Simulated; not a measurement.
# Band-structure calculation, with input and output: ScAl$_{3}$

The run: band-structure calculation of ScAl$_{3}$ (4 atoms in the cell). Method and program: DFT r2SCAN, scalar-relativistic, plane waves, PAW, no spin polarisation.

The structure derives from a Materials Project entry. Figures and captions count atoms from 1; the log counts them from 0 in places.

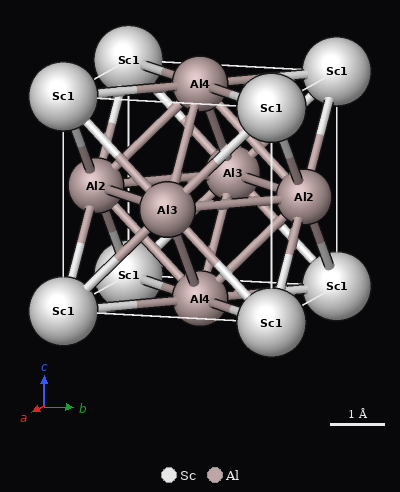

Figure 1. The input geometry (ball-and-stick view of the cell of the calculation, seen slightly off an axis; atoms are numbered from 1 in the order of the input). Near neighbours in the crystal (not all of them lie inside the picture): Sc has 12 Al at 2.89 Å; Al has 8 Al at 2.89 Å and 4 Sc at 2.89 Å.

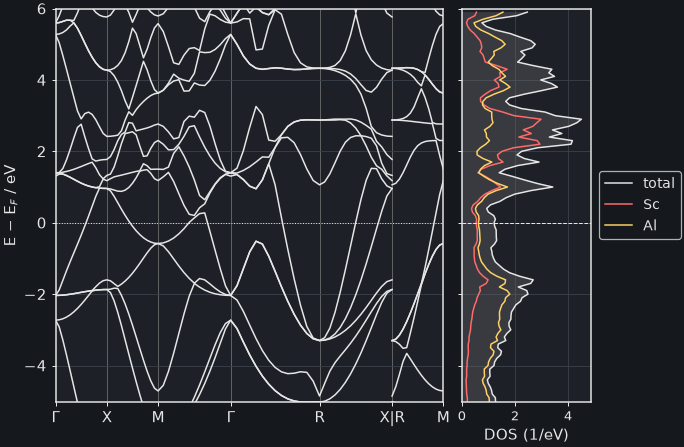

Figure 2. Band structure along Γ–X–M–Γ–R–X|R–M and density of states (projected on Löwdin-orthogonalised atomic shells), with energies from the Fermi level. Bands cross the Fermi level: a metal at this level of theory.

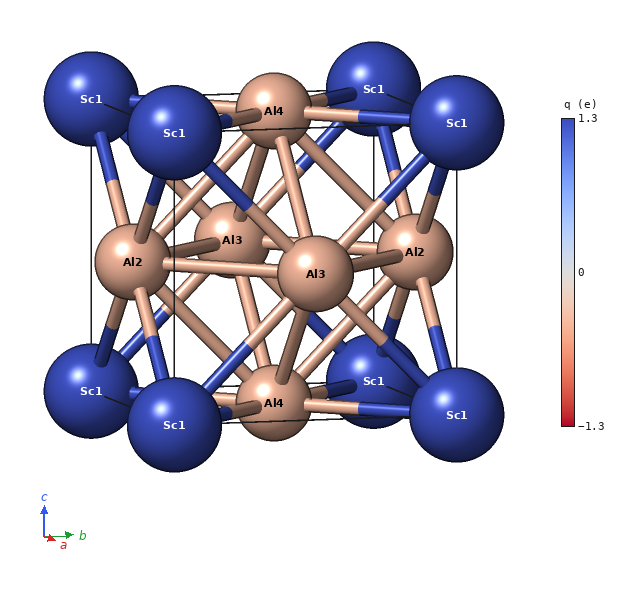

Figure 3. Bader charges, as the colour of each atom (ball-and-stick view of the cell of the calculation, seen slightly off an axis; atoms are numbered from 1 in the order of the input). By element: Sc +1.26 and Al −0.42 e.

These pictures come from the run below.

Input file:
```yaml
crystal:
  lattice:
    - [4.0853436157, 0.0, 0.0]
    - [0.0, 4.0853436157, 0.0]
    - [0.0, 0.0, 4.0853436157]
  atoms:
    - { symbol: Sc, position: [0.0, 0.0, 0.0] }
    - { symbol: Al, position: [0.5, 0.0, 0.5] }
    - { symbol: Al, position: [0.0, 0.5, 0.5] }
    - { symbol: Al, position: [0.5, 0.5, 0.0] }
basis:
  ecutwfc: 500
  ecutrho_ratio: 4
kpoints:
  mp_grid: { grid: [10, 10, 10] }
  band_path:
    path:
      - [[0.0, 0.0, 0.0], [0.0, 0.5, 0.0], [0.5, 0.5, 0.0], [0.0, 0.0, 0.0], [0.5, 0.5, 0.5], [0.0, 0.5, 0.0]]
      - [[0.5, 0.5, 0.5], [0.5, 0.5, 0.0]]
    npoints: 14
hamiltonian:
  xc: r2scan
scf:
  occupations: { method: gaussian, width: 0.05 }
  n_extra_bands: 19
output:
  forces: true
  stress: true
  eigenvalues: true
  populations: true
  dos: { projected: true, de: 0.02, nscf_kmesh: { grid: [15, 15, 15] } }
  bader: true
```

Launched with:
```bash
dft run input.yaml --threads 2 --pin off --max-ram 5120MiB --backend cpu --events-out ev --progress --plain --runs-dir out
```

Log:
```
scf.n_extra_bands = 19 over 10 filled bands (N_el = 20.0): the run solves 29 bands
Engine: dft, x86_64-unknown-linux-gnu
Pseudopotentials: kind: paw
Pseudopotential: Sc, paw, valence charge 11, recommended cutoff 500 eV (meta_gga), Sc.paw
Pseudopotential: Al, paw, valence charge 3, recommended cutoff 500 eV (meta_gga), Al.paw
Functional definition: r2SCAN
  parameter k0 = 0.174
  parameter k1 = 0.065
  parameter a1 = 4.9479
  exchange = r2scan_x(k0 = k0, k1 = k1, a1 = a1)
  correlation = r2scan_c
Crystal: 4 atoms, lattice volume = 68.185 Å³
Basis set: ecut = 500 eV, 1743 PW (Γ), exchange–correlation on 120×120×120 points (64 copies of the dense FFT grid, shifted against one another)
Bands: 29, of which v1, the nominal top of the filled ones, is band 10 counted from 1 (9 counted from 0)
Symmetry: 48 space group operations
Space group: Pm-3m (ITA 221), of the structure as read, at distance tolerance 4.1e-5 Å
k-points: 56 of 1000
Non-local potential: Sc, projectors of the file, l = 0: 3, l = 1: 2, l = 2: 3, l = 3: 1
Non-local potential: Al, projectors of the file, l = 0: 2, l = 1: 2, l = 2: 1
PAW form: soft (Blöchl's): semilocal exchange-correlation on the pseudo side does not see the compensation charge
PAW frozen core: Sc, regenerated for the run's functional (the file was generated under x = pbe(κ = 0.804, μ = 0.2195149727645171), c = pbe(β = 0.06672455060314922))
PAW frozen core: Al, regenerated for the run's functional (the file was generated under x = pbe(κ = 0.804, μ = 0.2195149727645171), c = pbe(β = 0.06672455060314922))
PAW one-centre angular grid: Sc, 590 points (default); XC on 160 Gauss nodes
PAW one-centre angular grid: Al, 302 points (default); XC on 160 Gauss nodes
Initial density: superposition of atomic densities (neutral atoms: chi_scale 0, normalization atom), corrected by the library's trained network
Initial wavefunctions: pseudopotential atomic-orbital guess
Functional: x = r2scan, c = r2scan; τ floored in thin density (d = 2e-4 eV/Å³)
SCF iter   1: F=—  HF=-3763.700184 eV  |F-HF|=—  |Δ(HF+E_count)|=         —  Δρ=6.21e-3  dr2=2.40e-2  dr2_τ=2.23e-2  ethr=1.77e-3  ⟨swp⟩=5.0  Hψ=8066  notcnv=0  defer=293
preconditioner: auto → Kerker (q_TF=auto, 2.224 Å⁻¹)  [metal: Δε(μ)=0.057 eV  Ē_g=12.021 eV  σ=0.050 eV  W_gap=0.45  n_scr=18 (ndim 8)  ℏωp=15.6 eV  f_vac=0.000  D(μ)=0.99/eV (n_scr^D=6)]
SCF iter   2: F=—  HF=-3763.768990 eV  |F-HF|=—  |Δ(HF+E_count)|=   6.88e-2  Δρ=3.23e-3  dr2=8.00e-3  dr2_τ=1.76e-4  ethr=1.20e-4  ⟨swp⟩=2.0  Hψ=2915  notcnv=0  defer=704
preconditioner: auto → Resta (q_TF=auto, 2.224 Å⁻¹)  ε∞=2.7  [insulator: Δε(μ)=0.080 eV  Ē_g=11.995 eV  σ=0.050 eV  W_gap=0.62  n_scr=18 (ndim 8)  ℏωp=15.6 eV  f_vac=0.000  D(μ)=0.93/eV (n_scr^D=6)  ε∞_Penn≈2.7]
SCF iter   3: F=—  HF=-3763.767589 eV  |F-HF|=—  |Δ(HF+E_count)|=   1.40e-3  Δρ=8.84e-4  dr2=6.91e-4  dr2_τ=4.54e-5  ethr=4.00e-5  ⟨swp⟩=3.0  Hψ=1689  notcnv=0  defer=704
SCF iter   4: F=—  HF=-3763.767515 eV  |F-HF|=—  |Δ(HF+E_count)|=   7.48e-5  Δρ=2.96e-4  dr2=9.12e-5  dr2_τ=4.99e-6  ethr=3.46e-6  ⟨swp⟩=2.0  Hψ=1418  notcnv=0  defer=704
SCF iter   5: F=—  HF=-3763.767509 eV  |F-HF|=—  |Δ(HF+E_count)|=   5.66e-6  Δρ=5.81e-5  dr2=1.72e-6  dr2_τ=5.89e-8  ethr=4.56e-7  ⟨swp⟩=2.2  Hψ=1203  notcnv=0  defer=704
SCF iter   6: F=—  HF=-3763.767512 eV  |F-HF|=—  |Δ(HF+E_count)|=   2.66e-6  Δρ=1.60e-5  dr2=1.98e-7  dr2_τ=4.13e-9  ethr=8.60e-9  ⟨swp⟩=2.0  Hψ=1260  notcnv=0  defer=704
SCF iter   7: F=-3763.767512 eV  HF=-3763.767512 eV  |F-HF|=2.53e-8  |Δ(HF+E_count)|=   5.00e-7  Δρ=3.90e-6  dr2=1.42e-8  dr2_τ=2.44e-10  ethr=5.00e-10  ⟨swp⟩=10.5  Hψ=9647  notcnv=0
SCF 1 converged in 7 iterations: F = -3763.767512 eV  dr2 = 1.42e-8
  greatest PAW one-centre occupation: 0.998 electrons in one spin orbital (limit 2), on the Sc atom at site 0 (counted from 0), in its partial waves of l = 1
NSCF: frozen V_eff on 86 k-points
NSCF: frozen V_eff on 120 k-points
SCF converged after 7 iterations
Free energy (F): -3763.767512 eV
Harris-Foulkes:  -3763.767512 eV  (|F-HF|=2.53e-8)
Internal energy: -3763.766301 eV  (E = F + TS)
E sigma→0 (E₀):  -3763.766907 eV
Entropy (-TS):   -0.001211 eV (-0.303 meV/atom)
Fermi energy:    9.327308 eV
--- Per-component energies (eV) ---
  E_band       = -138.059668
  E_kinetic    = 334.045547
  E_local      = -1001.516887  (includes V_loc(G=0)·N_el)
  E_nonlocal   = 111.696459
  E_hartree    = 387.598453
  E_xc         = -212.066314
  E_vxc        = -237.131681  (∫ρ·V_xc dr)
  E_paw        = -2384.351350  (= ΣΔE_a)
  E_vpaw       = -133.160484  (= ΣTr[D̂ρ^β])
  E_aug_tail   = 0.000002  (compensation charges beyond the density's cutoff)
  E_vtau       = 12.812751  (kinetic-family band-sum trace: ∫τ·v_τ [+ j·A + Jᵃ·Aᵃ] dr)
  E_ewald      = -998.753395
  E_core_change = -0.418816  (= ΣΔE_core)
  E_smearing   = -0.001211  (= −TS)
  E_closure    = 0.000000  (closes the sum)
  Σ components = -3763.767512   (vs F -3763.767512, Δ=0.00e0)
--- Forces (eV/Å), atoms counted from 1 ---
  atom   1  Sc    -0.00000000     0.00000000     0.00000000
  atom   2  Al     0.00000000    -0.00000000    -0.00000000
  atom   3  Al     0.00000000    -0.00000000    -0.00000000
  atom   4  Al     0.00000000    -0.00000000    -0.00000000
  max |Σ_I F_I| component: 3.12e-31 eV/Å
--- Stress (GPa, compression-positive) ---
       -0.000480       0.000000       0.000000
        0.000000      -0.000480       0.000000
        0.000000      -0.000000      -0.000480
  P = ⅓ Tr σ = -0.0005 GPa (-0.005 kbar)
--- Band table (eV; the first three rows and the last of 56) ---
  k-point 0: bands = ["-41.7939", "-19.5146", "-19.5146", "-19.5146", "-1.3387", "6.5987", "6.5987", "7.2907", "7.2907", "7.2907", "10.6334", "10.7277", "10.7277", "10.7277", "14.6025", "14.6025", "14.9209", "14.9209", "14.9209", "17.9815", "17.9815", "17.9815", "18.3620", "18.3620", "18.3620", "20.7254", "20.7254", "25.8599", "26.0184"]
  k-point 1: bands = ["-41.7938", "-19.5180", "-19.5143", "-19.5143", "-1.2413", "5.7079", "6.6727", "7.3077", "7.3077", "7.9289", "10.6597", "10.6597", "10.7597", "11.0335", "13.7055", "14.7116", "14.9961", "14.9961", "15.5976", "17.0344", "17.0344", "17.7786", "17.8798", "19.6465", "19.6465", "21.0131", "21.1019", "24.8118", "25.1207"]
  k-point 2: bands = ["-41.7934", "-19.5268", "-19.5137", "-19.5137", "-0.9518", "4.4657", "6.8868", "7.3512", "7.3512", "8.6284", "10.5109", "10.5109", "10.8465", "11.8839", "12.6119", "14.8448", "14.8448", "15.1152", "16.1114", "16.6881", "16.6983", "16.6983", "17.6113", "21.3063", "21.3143", "21.3143", "22.1526", "23.7331", "23.7331"]
  k-point 55: bands = ["-41.7899", "-19.5401", "-19.5401", "-19.5401", "4.3053", "4.3053", "4.3053", "4.4737", "6.0259", "6.0259", "6.0259", "10.3897", "12.2043", "12.2043", "13.6548", "13.6548", "13.6548", "20.9916", "20.9916", "20.9916", "21.0473", "21.0473", "21.0473", "21.2970", "21.2970", "22.7099", "22.7099", "22.7099", "24.4264"]
--- Löwdin populations: 4 sites ---
  site symbol       q [e]
     0     Sc     10.5303
     1     Al      3.1142
     2     Al      3.1142
     3     Al      3.1142
  spilling = 0.006363 (of n_electrons = 20.000000)
--- Bader charges: 4 sites ---
  site symbol  charge [e]  shift [e]
     0     Sc      1.2619     0.0000
     1     Al     -0.4206     0.0000
     2     Al     -0.4206     0.0000
     3     Al     -0.4206     0.0000
  estimated error of the sums over rays = 2.2e-4 e
```

File bader_charges.tsv:
```
# site	symbol	x_ang	y_ang	z_ang	partial_charge_e	electrons	volume_ang3	relative_density_drop	shared_charge_e	partial_wave_shift_e
# quadrature_error_electrons = 2.2e-4
0	Sc	0.0000	0.0000	0.0000	1.26186	19.73814	11.50	-	1.26186	0.00004
1	Al	2.0427	0.0000	2.0427	-0.42062	13.42062	18.89	-	-0.42062	0.00001
2	Al	0.0000	2.0427	2.0427	-0.42062	13.42062	18.89	-	-0.42062	0.00001
3	Al	2.0427	2.0427	0.0000	-0.42062	13.42062	18.89	-	-0.42062	0.00001
```

Results in brief:

- outcome: converged
- space group (tolerance 0.01 Å): Pm-3m (221)
- electrons treated: 20
- free energy: −3763.7675 eV
- Fermi energy: 9.327 eV
- gap on the k-point mesh: none (metallic)
- pressure: 0.00 GPa
- largest force (length of the vector): under 0.001 eV/Å
- hardware: 2 threads of Intel Xeon @ 2.50GHz (Skylake/Cascade Lake), 189 GiB of memory available, shared host
- wall time: 75 s (CPU time 1.8 min)
- peak memory: 0.54 GiB
